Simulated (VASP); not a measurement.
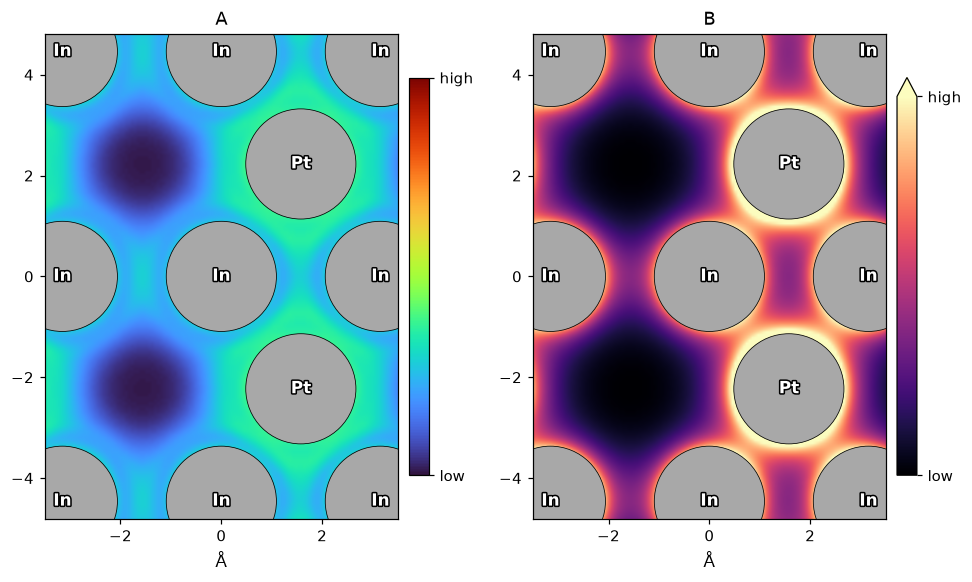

In2Pt: 2 fields on the (101) plane of the conventional cell, with unlabelled colour scales. Grey discs cover the atomic cores.

Space group Fm-3m; computed pressure about 4 GPa in this cell.

All numbers below come from Kohn-Sham DFT of a periodic cell, PBEsol, VASP PAW PBE potentials, recommended (VASP 6.6.1).

Question: Which field does each panel show? The fields are: electron localisation function and valence pseudo-density.

Answer: Panel A: electron localisation function. Panel B: valence pseudo-density. From the grid: In–Pt (2.73 Å): ρ at the midpoint is about 0.36 e/Å³; the ELF is about 0.35 at the midpoint; no shared electron pair shows on this line.

Timing: the PBEsol single point behind this (3 atoms in its input) needed 16 s (wall time) on one MPI rank of Intel Xeon 6975P-C (Granite Rapids). Launch command: `mpirun -np 1 vasp_std > vasp.out`. The host was shared with other jobs.
